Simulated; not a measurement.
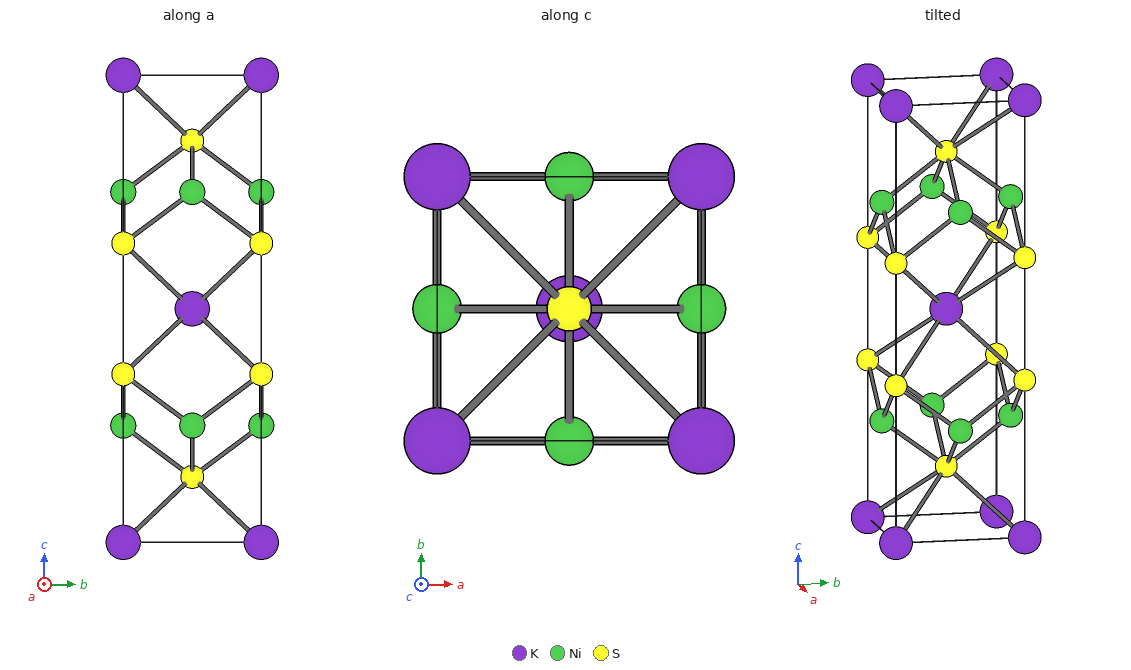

The image is a ball-and-stick drawing of a crystal, viewed along the a axis, along the c axis and slightly off an axis. The lines enclose the conventional unit cell; boundary atoms appear with their images.

A stick is drawn for K–S up to 4.00 Å, Ni–S up to 2.98 Å (cut-off distances).

> Which compound is drawn?

KNi$_{2}$S$_{2}$. The cell holds 2 K, 4 Ni, 4 S, counting shared atoms by their share.

> Lattice type?

Body-centred tetragonal.

> Identify the structure type.

ThCr₂Si₂ type.

Origin of the cell: a structure as deposited in the Crystallography Open Database. Earlier steps of the study may have refined or changed the cell and positions. It was the input of a calculation with the program.

At this level of theory the cell isn't at rest (force components up to 1.0 eV/Å), so its distances can differ from those at equilibrium, the more so the softer the solid.

Cost: the revPBE single point behind this (5 atoms in its input) needed 8.2 s (wall time) on one thread (processor not recorded). The command was `dft run input.yaml --threads 1 --pin off --max-ram 1331MiB --backend cpu --events-out ev --progress --plain --runs-dir out`. The program was a development build.
